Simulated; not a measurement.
## Geometry relaxation, with input and output: AlAs (part 1 of 2)

AlAs (P6₃/mmc, 4 atoms in the cell), computed with DFT r2SCAN, scalar-relativistic, plane waves, PAW, no spin polarisation.

The structure was made by swapping elements on the sites of another compound; it need not be a known phase. It belongs to a series of runs on one base structure; here: B -> Al, N -> As on all its sites, cell and atoms relaxed.

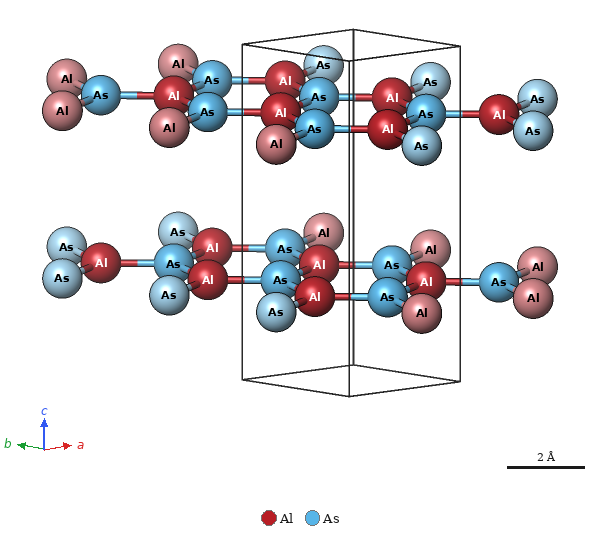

**Figure 1.** The input geometry (ball-and-stick view of the cell of the calculation, repeated 2 × 3 × 1, seen at an oblique angle; neighbours outside the cell are drawn fainter). Near neighbours in the crystal (not all of them lie inside the picture): Al has 3 As at 1.91 Å; As has 3 Al at 1.91 Å.

Input:
```yaml
crystal:
  lattice:
    - [3.3007774094, 0.0, 0.0]
    - [-1.6503887047, 2.8585570887, 0.0]
    - [0.0, 0.0, 9.0727951017]
  atoms:
    - { symbol: Al, position: [0.3333333333, 0.6666666667, 0.25] }
    - { symbol: Al, position: [0.6666666667, 0.3333333333, 0.75] }
    - { symbol: As, position: [0.3333333333, 0.6666666667, 0.75] }
    - { symbol: As, position: [0.6666666667, 0.3333333333, 0.25] }
basis:
  ecutwfc: 500
kpoints:
  mp_grid: { grid: [6, 6, 2] }
hamiltonian:
  xc: r2scan
scf:
  occupations: { method: gaussian, width: 0.1 }
output:
  forces: true
  stress: true
  eigenvalues: true
relax:
  adjacent_minimum: "off"
  f_tol: 0.05
  max_steps: 60
  cell: { stress_tol: 0.5 }
```

Hardware: 1 thread of Intel Xeon @ 2.50GHz (Skylake/Cascade Lake), 189 GiB of memory available, shared host.

Command:
```bash
dft run input.yaml --threads 1 --pin off --max-ram 2560MiB --backend cpu --events-out ev --progress --plain --runs-dir out
```

What the program printed:
```
Engine: dft, x86_64-unknown-linux-gnu
Pseudopotentials: kind: paw
Pseudopotential: Al, paw, valence charge 3, recommended cutoff 500 eV (meta_gga), Al.paw
Pseudopotential: As, paw, valence charge 15, recommended cutoff 500 eV (meta_gga), As.paw
Functional definition: r2SCAN
  parameter k0 = 0.174
  parameter k1 = 0.065
  parameter a1 = 4.9479
  exchange = r2scan_x(k0 = k0, k1 = k1, a1 = a1)
  correlation = r2scan_c
Crystal: 4 atoms, lattice volume = 85.606 Å³
Basis set: ecut = 500 eV, 2145 PW (Γ), exchange–correlation on 100×100×288 points (64 copies of the dense FFT grid, shifted against one another)
Bands: 22, of which v1, the nominal top of the filled ones, is band 18 counted from 1 (17 counted from 0)
Symmetry: 24 space group operations
Space group: P63/mmc (ITA 194), of the structure as read, at distance tolerance 4.4e-5 Å
k-points: 14 of 72
Non-local potential: Al, projectors of the file, l = 0: 2, l = 1: 2, l = 2: 1
Non-local potential: As, projectors of the file, l = 0: 2, l = 1: 2, l = 2: 3, l = 3: 1
PAW form: soft (Blöchl's): semilocal exchange-correlation on the pseudo side does not see the compensation charge
PAW frozen core: Al, regenerated for the run's functional (the file was generated under x = pbe(κ = 0.804, μ = 0.2195149727645171), c = pbe(β = 0.06672455060314922))
PAW frozen core: As, regenerated for the run's functional (the file was generated under x = pbe(κ = 0.804, μ = 0.2195149727645171), c = pbe(β = 0.06672455060314922))
PAW one-centre angular grid: Al, 302 points (default); XC on 160 Gauss nodes
PAW one-centre angular grid: As, 590 points (default); XC on 160 Gauss nodes
Initial density: superposition of atomic densities (neutral atoms: chi_scale 0, normalization atom), corrected by the library's trained network
Initial wavefunctions: pseudopotential atomic-orbital guess
Functional: x = r2scan, c = r2scan; τ floored in thin density (d = 2e-4 eV/Å³)
SCF iter   1: F=—  HF=-10798.560445 eV  |F-HF|=—  |Δ(HF+E_count)|=         —  Δρ=5.96e-3  dr2=2.79e-2  dr2_τ=1.33e-1  ethr=1.77e-3  ⟨swp⟩=6.3  Hψ=1509  notcnv=0
preconditioner: auto → Resta (q_TF=auto, 2.362 Å⁻¹)  ε∞=3.3  [insulator: Δε(μ)=2.326 eV  Ē_g=10.498 eV  σ=0.100 eV  W_gap=1.00  n_scr=24 (ndim 8)  ℏωp=16.1 eV  f_vac=0.187  D(μ)=0.00/eV (n_scr^D=0)  ε∞_Penn≈3.3]
SCF iter   2: F=—  HF=-10798.663080 eV  |F-HF|=—  |Δ(HF+E_count)|=   1.03e-1  Δρ=3.80e-3  dr2=1.13e-2  dr2_τ=2.42e-4  ethr=7.75e-5  ⟨swp⟩=2.7  Hψ=719  notcnv=0
SCF iter   3: F=—  HF=-10798.662881 eV  |F-HF|=—  |Δ(HF+E_count)|=   1.99e-4  Δρ=1.04e-3  dr2=1.18e-3  dr2_τ=4.10e-5  ethr=3.14e-5  ⟨swp⟩=3.0  Hψ=567  notcnv=0
SCF iter   4: F=—  HF=-10798.662555 eV  |F-HF|=—  |Δ(HF+E_count)|=   3.27e-4  Δρ=2.92e-4  dr2=1.03e-4  dr2_τ=2.15e-6  ethr=3.28e-6  ⟨swp⟩=2.0  Hψ=560  notcnv=0
SCF iter   5: F=—  HF=-10798.662536 eV  |F-HF|=—  |Δ(HF+E_count)|=   1.82e-5  Δρ=1.12e-4  dr2=1.81e-5  dr2_τ=2.90e-7  ethr=2.87e-7  ⟨swp⟩=2.0  Hψ=417  notcnv=0
SCF iter   6: F=—  HF=-10798.662549 eV  |F-HF|=—  |Δ(HF+E_count)|=   1.22e-5  Δρ=3.32e-5  dr2=1.20e-6  dr2_τ=2.42e-8  ethr=5.03e-8  ⟨swp⟩=2.0  Hψ=420  notcnv=0
SCF iter   7: F=-10798.662550 eV  HF=-10798.662550 eV  |F-HF|=2.76e-8  |Δ(HF+E_count)|=   1.30e-6  Δρ=4.64e-6  dr2=1.91e-8  dr2_τ=4.96e-10  ethr=2.78e-10  ⟨swp⟩=4.3  Hψ=1331  notcnv=0
SCF 1 converged in 7 iterations: F = -10798.662550 eV  dr2 = 1.91e-8
  greatest PAW one-centre occupation: 0.999 electrons in one spin orbital (limit 2), on the As atom at site 3 (counted from 0), in its partial waves of l = 2
relax step   1: F+E_penalty+E_count = -10798.66254999 eV  Δ(F+E_penalty+E_count) = +0.000e0 eV  max|allowed force component| = 6.043e-17 eV/Å  Δτ_max = 0.0000 Å  P = +84.241 GPa  Ω = 85.606 Å³  (7 SCF iters, dr2 threshold 1.00e-7 eV, accepted)
Crystal: 4 atoms, lattice volume = 94.106 Å³
Basis set: ecut = 500 eV, 2409 PW (Γ), exchange–correlation on 100×100×288 points (64 copies of the dense FFT grid, shifted against one another)
Initial density: handed on by an earlier stage of this run
Initial wavefunctions: those handed on with the density
iter 1 solved again at ethr=4.81e-4 eV; its pass at ethr=3.10e-3 eV (dr2=1.73e-1 eV) is discarded
SCF iter   1: F=—  HF=-10804.059310 eV  |F-HF|=—  |Δ(HF+E_count)|=         —  Δρ=1.07e-2  dr2=1.73e-1  dr2_τ=4.12e-2  ethr=4.81e-4  ⟨swp⟩=1.0  Hψ=1766  notcnv=0
preconditioner: auto → Resta (q_TF=auto, 2.325 Å⁻¹)  ε∞=3.4  [insulator: Δε(μ)=2.527 eV  Ē_g=9.844 eV  σ=0.100 eV  W_gap=1.00  n_scr=24 (ndim 8)  ℏωp=15.3 eV  f_vac=0.199  D(μ)=0.00/eV (n_scr^D=0)  ε∞_Penn≈3.4]
SCF iter   2: F=—  HF=-10804.069812 eV  |F-HF|=—  |Δ(HF+E_count)|=   1.05e-2  Δρ=6.15e-3  dr2=5.87e-2  dr2_τ=4.01e-4  ethr=4.81e-4  ⟨swp⟩=2.0  Hψ=460  notcnv=0
SCF iter   3: F=—  HF=-10804.050607 eV  |F-HF|=—  |Δ(HF+E_count)|=   1.92e-2  Δρ=1.07e-3  dr2=2.79e-3  dr2_τ=4.18e-5  ethr=1.63e-4  ⟨swp⟩=2.8  Hψ=610  notcnv=0
SCF iter   4: F=—  HF=-10804.048309 eV  |F-HF|=—  |Δ(HF+E_count)|=   2.30e-3  Δρ=7.20e-4  dr2=7.33e-4  dr2_τ=6.12e-6  ethr=7.74e-6  ⟨swp⟩=2.0  Hψ=648  notcnv=0
SCF iter   5: F=—  HF=-10804.048494 eV  |F-HF|=—  |Δ(HF+E_count)|=   1.85e-4  Δρ=1.48e-4  dr2=4.34e-5  dr2_τ=1.24e-6  ethr=2.03e-6  ⟨swp⟩=2.0  Hψ=420  notcnv=0
SCF iter   6: F=—  HF=-10804.048504 eV  |F-HF|=—  |Δ(HF+E_count)|=   9.63e-6  Δρ=5.51e-5  dr2=2.38e-6  dr2_τ=5.13e-8  ethr=1.20e-7  ⟨swp⟩=2.0  Hψ=420  notcnv=0
SCF iter   7: F=-10804.048507 eV  HF=-10804.048507 eV  |F-HF|=5.64e-8  |Δ(HF+E_count)|=   2.51e-6  Δρ=7.35e-6  dr2=4.89e-8  dr2_τ=9.23e-10  ethr=1.11e-9  ⟨swp⟩=6.8  Hψ=1513  notcnv=0
SCF 2 converged in 7 iterations: F = -10804.048507 eV  dr2 = 4.89e-8
[... from here on the iterations of each SCF are left out, up to the last one ...]
relax step   2: F+E_penalty+E_count = -10804.04850660 eV  Δ(F+E_penalty+E_count) = -5.386e0 eV  max|allowed force component| = 8.182e-17 eV/Å  Δτ_max = 0.0000 Å  P = +51.949 GPa  Ω = 94.106 Å³  energy of the carried Pulay correction = -8.690e-4 eV  (7 SCF iters, dr2 threshold 4.00e-7 eV, accepted)
Crystal: 4 atoms, lattice volume = 102.908 Å³
Basis set: ecut = 500 eV, 2625 PW (Γ), exchange–correlation on 100×100×288 points (64 copies of the dense FFT grid, shifted against one another)
preconditioner: auto → Resta (q_TF=auto, 2.290 Å⁻¹)  ε∞=3.4  [insulator: Δε(μ)=2.702 eV  Ē_g=9.417 eV  σ=0.100 eV  W_gap=1.00  n_scr=24 (ndim 8)  ℏωp=14.6 eV  f_vac=0.187  D(μ)=0.00/eV (n_scr^D=0)  ε∞_Penn≈3.4]
SCF 3 converged in 7 iterations: F = -10807.436707 eV  dr2 = 5.46e-8
relax step   3: F+E_penalty+E_count = -10807.43670719 eV  Δ(F+E_penalty+E_count) = -3.388e0 eV  max|allowed force component| = 3.701e-17 eV/Å  Δτ_max = 0.0000 Å  P = +29.797 GPa  Ω = 102.908 Å³  energy of the carried Pulay correction = -1.660e-3 eV  (7 SCF iters, dr2 threshold 4.00e-7 eV, accepted)
Crystal: 4 atoms, lattice volume = 111.842 Å³
Basis set: ecut = 500 eV, 2817 PW (Γ), exchange–correlation on 100×100×288 points (64 copies of the dense FFT grid, shifted against one another)
preconditioner: auto → Resta (q_TF=auto, 2.259 Å⁻¹)  ε∞=3.4  [insulator: Δε(μ)=2.647 eV  Ē_g=8.979 eV  σ=0.100 eV  W_gap=1.00  n_scr=24 (ndim 8)  ℏωp=14.0 eV  f_vac=0.165  D(μ)=0.00/eV (n_scr^D=0)  ε∞_Penn≈3.4]
SCF 4 converged in 7 iterations: F = -10809.367052 eV  dr2 = 1.10e-7
relax step   4: F+E_penalty+E_count = -10809.36705213 eV  Δ(F+E_penalty+E_count) = -1.930e0 eV  max|allowed force component| = 7.409e-17 eV/Å  Δτ_max = 0.0000 Å  P = +14.703 GPa  Ω = 111.842 Å³  energy of the carried Pulay correction = -2.378e-3 eV  (7 SCF iters, dr2 threshold 4.00e-7 eV, accepted)
Crystal: 4 atoms, lattice volume = 115.981 Å³
Basis set: ecut = 500 eV, 2965 PW (Γ), exchange–correlation on 100×100×288 points (64 copies of the dense FFT grid, shifted against one another)
preconditioner: auto → Resta (q_TF=auto, 2.245 Å⁻¹)  ε∞=3.6  [insulator: Δε(μ)=2.272 eV  Ē_g=8.529 eV  σ=0.100 eV  W_gap=1.00  n_scr=24 (ndim 8)  ℏωp=13.8 eV  f_vac=0.088  D(μ)=0.00/eV (n_scr^D=0)  ε∞_Penn≈3.6]
SCF 5 converged in 7 iterations: F = -10810.295163 eV  dr2 = 2.83e-8
relax step   5: F+E_penalty+E_count = -10810.29516295 eV  Δ(F+E_penalty+E_count) = -9.281e-1 eV  max|allowed force component| = 6.027e-17 eV/Å  Δτ_max = 0.0000 Å  P = +4.525 GPa  Ω = 115.981 Å³  energy of the carried Pulay correction = -2.848e-3 eV  (7 SCF iters, dr2 threshold 4.00e-7 eV, accepted)
Crystal: 4 atoms, lattice volume = 114.506 Å³
Basis set: ecut = 500 eV, 2951 PW (Γ), exchange–correlation on 100×100×288 points (64 copies of the dense FFT grid, shifted against one another)
preconditioner: auto → Resta (q_TF=auto, 2.250 Å⁻¹)  ε∞=3.8  [insulator: Δε(μ)=1.900 eV  Ē_g=8.365 eV  σ=0.100 eV  W_gap=1.00  n_scr=22 (ndim 8)  ℏωp=13.9 eV  f_vac=0.057  D(μ)=0.00/eV (n_scr^D=0)  ε∞_Penn≈3.8]
SCF 6 converged in 6 iterations: F = -10810.488377 eV  dr2 = 9.90e-8
relax step   6: F+E_penalty+E_count = -10810.48837720 eV  Δ(F+E_penalty+E_count) = -1.932e-1 eV  max|allowed force component| = 1.068e-16 eV/Å  Δτ_max = 0.0000 Å  P = +0.832 GPa  Ω = 114.506 Å³  energy of the carried Pulay correction = -2.916e-3 eV  (6 SCF iters, dr2 threshold 4.00e-7 eV, accepted)
Crystal: 4 atoms, lattice volume = 109.507 Å³
Basis set: ecut = 500 eV, 2771 PW (Γ), exchange–correlation on 100×100×288 points (64 copies of the dense FFT grid, shifted against one another)
preconditioner: auto → Resta (q_TF=auto, 2.267 Å⁻¹)  ε∞=3.9  [insulator: Δε(μ)=1.640 eV  Ē_g=8.372 eV  σ=0.100 eV  W_gap=1.00  n_scr=22 (ndim 8)  ℏωp=14.2 eV  f_vac=0.041  D(μ)=0.00/eV (n_scr^D=0)  ε∞_Penn≈3.9]
SCF 7 converged in 7 iterations: F = -10810.580614 eV  dr2 = 6.50e-9
relax step   7: F+E_penalty+E_count = -10810.58061427 eV  Δ(F+E_penalty+E_count) = -9.224e-2 eV  max|allowed force component| = 1.363e-16 eV/Å  Δτ_max = 0.0000 Å  P = -0.111 GPa  Ω = 109.507 Å³  energy of the carried Pulay correction = -2.718e-3 eV  (7 SCF iters, dr2 threshold 4.00e-7 eV, accepted)
Crystal: 4 atoms, lattice volume = 104.263 Å³
Basis set: ecut = 500 eV, 2673 PW (Γ), exchange–correlation on 100×100×288 points (64 copies of the dense FFT grid, shifted against one another)
preconditioner: auto → Resta (q_TF=auto, 2.285 Å⁻¹)  ε∞=4.0  [insulator: Δε(μ)=1.137 eV  Ē_g=8.400 eV  σ=0.100 eV  W_gap=1.00  n_scr=22 (ndim 8)  ℏωp=14.5 eV  f_vac=0.033  D(μ)=0.00/eV (n_scr^D=0)  ε∞_Penn≈4.0]
SCF 8 converged in 6 iterations: F = -10810.687264 eV  dr2 = 2.83e-7
relax step   8: F+E_penalty+E_count = -10810.68726371 eV  Δ(F+E_penalty+E_count) = -1.066e-1 eV  max|allowed force component| = 1.570e-16 eV/Å  Δτ_max = 0.0000 Å  P = -0.843 GPa  Ω = 104.263 Å³  energy of the carried Pulay correction = -2.471e-3 eV  (6 SCF iters, dr2 threshold 4.00e-7 eV, accepted)
Crystal: 4 atoms, lattice volume = 98.810 Å³
Basis set: ecut = 500 eV, 2539 PW (Γ), exchange–correlation on 100×100×288 points (64 copies of the dense FFT grid, shifted against one another)
preconditioner: auto → Resta (q_TF=auto, 2.306 Å⁻¹)  ε∞=4.1  [insulator: Δε(μ)=0.253 eV  Ē_g=8.479 eV  σ=0.100 eV  W_gap=0.92  n_scr=22 (ndim 8)  ℏωp=14.9 eV  f_vac=0.026  D(μ)=0.10/eV (n_scr^D=0)  ε∞_Penn≈4.1]
SCF 9 converged in 7 iterations: F = -10810.816618 eV  dr2 = 2.34e-7
relax step   9: F+E_penalty+E_count = -10810.81661834 eV  Δ(F+E_penalty+E_count) = -1.294e-1 eV  max|allowed force component| = 2.635e-16 eV/Å  Δτ_max = 0.0000 Å  P = -1.096 GPa  Ω = 98.810 Å³  energy of the carried Pulay correction = -2.167e-3 eV  (7 SCF iters, dr2 threshold 4.00e-7 eV, accepted)
Crystal: 4 atoms, lattice volume = 93.049 Å³
Basis set: ecut = 500 eV, 2381 PW (Γ), exchange–correlation on 100×100×288 points (64 copies of the dense FFT grid, shifted against one another)
preconditioner: auto → LDOS  [insulator: Δε(μ)=0.295 eV  Ē_g=8.622 eV  σ=0.100 eV  W_gap=0.51  n_scr=22 (ndim 8)  ℏωp=15.4 eV  f_vac=0.021  D(μ)=1.23/eV (n_scr^D=2)  ε∞_Penn≈4.2  β→1.0]
SCF 10 converged in 6 iterations: F = -10810.980866 eV  dr2 = 2.02e-8
relax step  10: F+E_penalty+E_count = -10810.98086591 eV  Δ(F+E_penalty+E_count) = -1.642e-1 eV  max|allowed force component| = 1.851e-16 eV/Å  Δτ_max = 0.0000 Å  P = -0.338 GPa  Ω = 93.049 Å³  energy of the carried Pulay correction = -1.790e-3 eV  (6 SCF iters, dr2 threshold 4.00e-7 eV, accepted)
Crystal: 4 atoms, lattice volume = 87.437 Å³
Basis set: ecut = 500 eV, 2211 PW (Γ), exchange–correlation on 100×100×288 points (64 copies of the dense FFT grid, shifted against one another)
preconditioner: auto → LDOS  [insulator: Δε(μ)=0.170 eV  Ē_g=8.780 eV  σ=0.100 eV  W_gap=0.51  n_scr=22 (ndim 8)  ℏωp=15.9 eV  f_vac=0.020  D(μ)=1.11/eV (n_scr^D=2)  ε∞_Penn≈4.3  β→1.0]
SCF 11 converged in 6 iterations: F = -10811.098148 eV  dr2 = 4.74e-8
relax step  11: F+E_penalty+E_count = -10811.09814834 eV  Δ(F+E_penalty+E_count) = -1.173e-1 eV  max|allowed force component| = 1.249e-16 eV/Å  Δτ_max = 0.0000 Å  P = +1.234 GPa  Ω = 87.437 Å³  energy of the carried Pulay correction = -1.376e-3 eV  (6 SCF iters, dr2 threshold 4.00e-7 eV, accepted)
Crystal: 4 atoms, lattice volume = 87.001 Å³
Basis set: ecut = 500 eV, 2187 PW (Γ), exchange–correlation on 100×100×288 points (64 copies of the dense FFT grid, shifted against one another)
preconditioner: auto → LDOS  [metal: Δε(μ)=0.160 eV  Ē_g=8.756 eV  σ=0.100 eV  W_gap=0.49  n_scr=22 (ndim 8)  ℏωp=15.9 eV  f_vac=0.026  D(μ)=1.08/eV (n_scr^D=2)  β→1.0]
SCF 12 converged in 4 iterations: F = -10811.104696 eV  dr2 = 1.33e-7
relax step  12: F+E_penalty+E_count = -10811.10469578 eV  Δ(F+E_penalty+E_count) = -6.547e-3 eV  max|allowed force component| = 1.457e-16 eV/Å  Δτ_max = 0.0000 Å  P = +1.030 GPa  Ω = 87.001 Å³  energy of the carried Pulay correction = -1.361e-3 eV  (4 SCF iters, dr2 threshold 4.00e-7 eV, accepted)
Crystal: 4 atoms, lattice volume = 88.041 Å³
Basis set: ecut = 500 eV, 2223 PW (Γ), exchange–correlation on 100×100×288 points (64 copies of the dense FFT grid, shifted against one another)
preconditioner: auto → LDOS  [metal: Δε(μ)=0.140 eV  Ē_g=8.698 eV  σ=0.100 eV  W_gap=0.48  n_scr=22 (ndim 8)  ℏωp=15.8 eV  f_vac=0.029  D(μ)=1.09/eV (n_scr^D=2)  β→1.0]
SCF 13 converged in 5 iterations: F = -10811.108020 eV  dr2 = 2.23e-8
relax step  13: F+E_penalty+E_count = -10811.10801994 eV  Δ(F+E_penalty+E_count) = -3.324e-3 eV  max|allowed force component| = 8.110e-17 eV/Å  Δτ_max = 0.0000 Å  P = +0.051 GPa  Ω = 88.041 Å³  energy of the carried Pulay correction = -1.468e-3 eV  (5 SCF iters, dr2 threshold 4.00e-7 eV, accepted)
Basis set: ecut = 500 eV, 2223 PW (Γ), exchange–correlation on 128×128×180 points (64 copies of the dense FFT grid, shifted against one another)
Initial wavefunctions: pseudopotential atomic-orbital guess (no wavefunctions were taken with the density)
preconditioner: auto → LDOS  [metal: Δε(μ)=0.147 eV  Ē_g=8.702 eV  σ=0.100 eV  W_gap=0.49  n_scr=22 (ndim 8)  ℏωp=15.8 eV  f_vac=0.028  D(μ)=1.10/eV (n_scr^D=2)  β→1.0]
SCF 14 converged in 5 iterations: F = -10811.144601 eV  dr2 = 3.03e-10
relax step  14: F+E_penalty+E_count = -10811.14460056 eV  Δ(F+E_penalty+E_count) = -3.658e-2 eV  max|allowed force component| = 1.295e-16 eV/Å  Δτ_max = 0.0000 Å  P = +0.556 GPa  Ω = 88.041 Å³  stress off target by 8.12e-1 GPa  SCF on the basis re-selected at this cell (its energy is not comparable with the rows above)  (5 SCF iters)
basis re-selected at this cell: Δ(F+E_penalty+E_count) = -3.658e-2 eV, ΔP = +0.505 GPa vs the last step (what re-selecting the basis moved, of the pressure what is left beyond the Pulay correction that the steps carried, after the strain that the cell walked since its last selection, with what the two solves' SCF thresholds leave and, on support functions, any second-order correction that the steps lacked; it is no measure of the basis error at this ecutwfc). The dense FFT grid was sized anew with the basis: this SCF ran on 32×32×45 points, the steps before it on 25×25×72, so part of this shift can come from that change (see relax.cell in the input reference). This SCF's stress stands 8.12e-1 GPa from its target on what of the cell is left free (relax.cell.stress_tol is 5.00e-1 GPa) and its largest allowed force component is 1.30e-16 eV/Å (relax.f_tol is 5.00e-2 eV/Å): not within both, so this SCF does not close the relaxation
Crystal: 4 atoms, lattice volume = 88.490 Å³
Basis set: ecut = 500 eV, 2271 PW (Γ), exchange–correlation on 128×128×180 points (64 copies of the dense FFT grid, shifted against one another)
preconditioner: auto → LDOS  [metal: Δε(μ)=0.139 eV  Ē_g=8.666 eV  σ=0.100 eV  W_gap=0.48  n_scr=22 (ndim 8)  ℏωp=15.8 eV  f_vac=0.029  D(μ)=1.11/eV (n_scr^D=2)  β→1.0]
SCF 15 converged in 4 iterations: F = -10811.146129 eV  dr2 = 6.14e-8
relax step  15: F+E_penalty+E_count = -10811.14612886 eV  Δ(F+E_penalty+E_count) = -1.528e-3 eV  max|allowed force component| = 6.245e-17 eV/Å  Δτ_max = 0.0000 Å  P = +0.028 GPa  Ω = 88.490 Å³  energy of the carried Pulay correction = -2.793e-5 eV  (4 SCF iters, dr2 threshold 4.00e-7 eV, accepted)
iter 1 solved again at ethr=2.37e-8 eV; its pass at ethr=3.10e-3 eV (dr2=8.52e-6 eV) is discarded
SCF iter   1: F=—  HF=-10811.146147 eV  |F-HF|=—  |Δ(HF+E_count)|=         —  Δρ=1.27e-5  dr2=6.33e-8  dr2_τ=3.31e-9  ethr=2.37e-8  ⟨swp⟩=3.4  Hψ=2265  notcnv=0
preconditioner: auto → LDOS  [metal: Δε(μ)=0.144 eV  Ē_g=8.667 eV  σ=0.100 eV  W_gap=0.49  n_scr=22 (ndim 8)  ℏωp=15.8 eV  f_vac=0.028  D(μ)=1.11/eV (n_scr^D=2)  β→1.0]
SCF iter   2: F=—  HF=-10811.146147 eV  |F-HF|=—  |Δ(HF+E_count)|=   3.25e-7  Δρ=3.07e-6  dr2=9.99e-9  dr2_τ=7.03e-11  ethr=1.76e-10  ⟨swp⟩=2.0  Hψ=561  notcnv=0
SCF iter   3: F=—  HF=-10811.146147 eV  |F-HF|=—  |Δ(HF+E_count)|=  4.27e-10  Δρ=1.22e-6  dr2=1.08e-9  dr2_τ=4.68e-11  ethr=1.11e-11  ⟨swp⟩=5.8  Hψ=1245  notcnv=0
SCF iter   4: F=-10811.146147 eV  HF=-10811.146147 eV  |F-HF|=1.82e-12  |Δ(HF+E_count)|=   1.52e-9  Δρ=3.35e-7  dr2=1.03e-10  dr2_τ=3.43e-12  ethr=3.01e-12  ⟨swp⟩=4.0  Hψ=982  notcnv=0
SCF 16 converged in 4 iterations: F = -10811.146147 eV  dr2 = 1.03e-10
relax step  16: F+E_penalty+E_count = -10811.14614693 eV  Δ(F+E_penalty+E_count) = -1.807e-5 eV  max|allowed force component| = 9.281e-17 eV/Å  Δτ_max = 0.0000 Å  P = +0.028 GPa  Ω = 88.490 Å³  stress off target by 5.09e-2 GPa  SCF on the basis re-selected at this cell (its energy is not comparable with the rows above)  (4 SCF iters)
```

Time and hardware: the r2SCAN cell relaxation behind this (4 atoms in its input) needed 2.5 min of wall time on one thread of Intel Xeon at 2.5 GHz (Skylake/Cascade Lake). The machine was shared with other jobs. The program was a development build.
